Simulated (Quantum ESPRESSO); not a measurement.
**A series of single points on LaP**

System: LaP (2 atoms in the cell).
Method: Kohn-Sham DFT of a periodic cell, r2SCAN, SG15 PBE 1.2, no spin polarisation (Quantum ESPRESSO 7.5).

The 7 runs differ only in the geometry, by an even scaling of the cell at fixed fractional positions. The structure derives from an entry of the Crystallography Open Database.

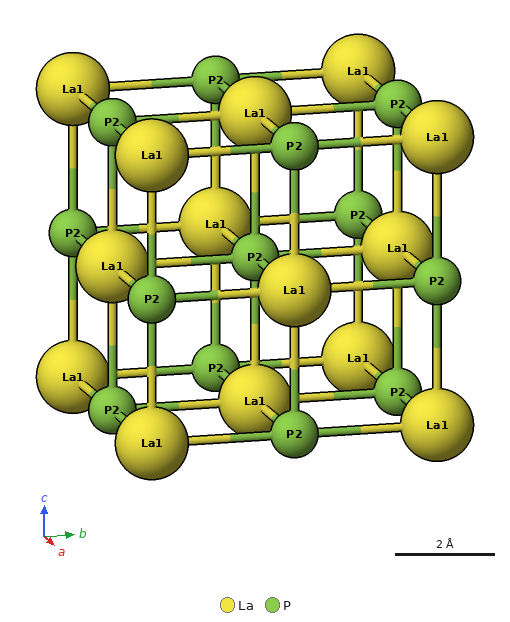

Figure 1. The structure of run 4 (ball-and-stick view of the cell 4 times as large as that of the calculation, set on its symmetry axes, seen slightly off an axis; atoms are numbered from 1 in the order of the input). An atom can appear more than once, as a periodic image.

### Input of run 4
```
&CONTROL
  calculation = 'scf'
  prefix = 'pwscf'
  outdir = './tmp'
  pseudo_dir = './pseudo'
  tstress = .true.
  disk_io = 'nowf'
/
&SYSTEM
  ibrav = 0
  nat = 2
  ntyp = 2
  ecutwfc = 70
  nbnd = 14
  input_dft = 'r2scan'
  occupations = 'smearing'
  smearing = 'fd'
  degauss = 0.00367493
  nosym = .true.
  nr1 = 48
  nr2 = 48
  nr3 = 48
/
&ELECTRONS
  conv_thr = 1d-08
  electron_maxstep = 120
  mixing_beta = 0.5
/
ATOMIC_SPECIES
La   138.9055 La_ONCV_PBE-1.2.upf
P     30.9738 P_ONCV_PBE-1.2.upf
CELL_PARAMETERS angstrom
   0.0000000000    3.0125000000    3.0125000000
   3.0125000000    0.0000000000    3.0125000000
   3.0125000000    3.0125000000    0.0000000000
ATOMIC_POSITIONS crystal
La     0.0000000000    0.0000000000    0.0000000000
P      0.5000000000    0.5000000000    0.5000000000
K_POINTS automatic
6 6 6 0 0 0
```

Command:
```bash
OMP_NUM_THREADS=1 mpirun -n 2 pw.x -nk 2 -in pw.in > pw.out
```

Lattice vectors (Å) and fractional positions of run 4:
```
   0.000000    3.012500    3.012500
   3.012500    0.000000    3.012500
   3.012500    3.012500    0.000000
La  0.000000  0.000000  0.000000
P   0.500000  0.500000  0.500000
```

Run 6 differs from it as follows:
```diff
-   0.0000000000    3.0125000000    3.0125000000
-   3.0125000000    0.0000000000    3.0125000000
-   3.0125000000    3.0125000000    0.0000000000
+   0.0000000000    3.0521427040    3.0521427040
+   3.0521427040    0.0000000000    3.0521427040
+   3.0521427040    3.0521427040    0.0000000000
```

### Results, with one run withheld

```tsv
run	volume per atom (Å³)	free energy per atom, from the lowest run given (meV)	pressure (GPa)
1	25.699	48.36	7.46
2	26.245	26.57	5.34
3	26.792	11.67	3.41
4	27.339	3.01	1.68
5	27.886	0.00	0.10
6	28.432	?	?
7	28.979	8.85	−2.62
```

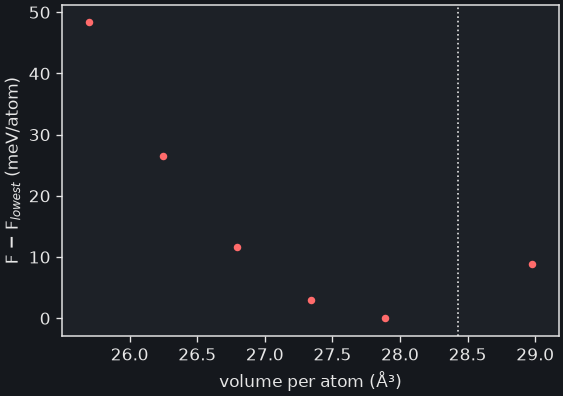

Figure 2. Free energy per atom of the runs given; the dotted line marks run 6.

What should run 6 give?

A cubic polynomial in V^(−2/3) (the Birch–Murnaghan form), fitted to the 6 runs given, misses them by at most 0.01 meV per atom. With x = V^(−2/3) − 0.11078 Å⁻², it reads F = 5.746 + 5392.4 x + 1.2643e+06 x² + 4.9437e+05 x³ (meV per atom). At run 6 it gives 2.11 meV per atom, and the run itself gives 2.11. The slope of the fit gives a pressure −dF/dV of −1.32 GPa there, and the run prints −1.32 GPa. The fit has its minimum at 27.925 Å³ per atom, where V d²F/dV² gives 75.9 GPa: the bulk modulus at this level, since symmetry fixes the shape and the positions.

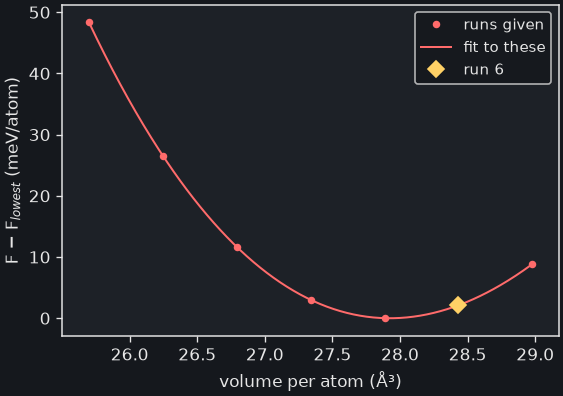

Figure 3. The fit and the withheld run.

### Some lines of the output (run 6)
```
[...]
     total energy              =     -77.24041005 Ry
     total energy              =     -77.34136451 Ry
     total energy              =     -77.36044992 Ry
     total energy              =     -77.36734604 Ry
     total energy              =     -77.36882734 Ry
     total energy              =     -77.36884757 Ry
     total energy              =     -77.36885280 Ry
     total energy              =     -77.36885292 Ry
     total energy              =     -77.36885300 Ry
     the Fermi energy is     8.7143 ev
!    total energy              =     -77.36885300 Ry
     The total energy is F=E-TS. E is the sum of the following terms:
     Computing stress (Cartesian axis) and pressure
          total   stress  (Ry/bohr**3)                   (kbar)     P=      -13.24
```

Notes: Further notes kept with the run: potentials made for another functional. Notes on the run: eigenvalues not converged. Points of doubt noted for this run: coarse mesh; potentials made for another functional.

Timing: 7 timed runs behind this (r2SCAN single point; inputs of 2 atoms) took 2.2 to 2.9 min of wall time each (median 2.5 min), on 2 MPI ranks of Intel Xeon 6975P-C (Granite Rapids). The hosts were shared with other jobs, which can slow a run.
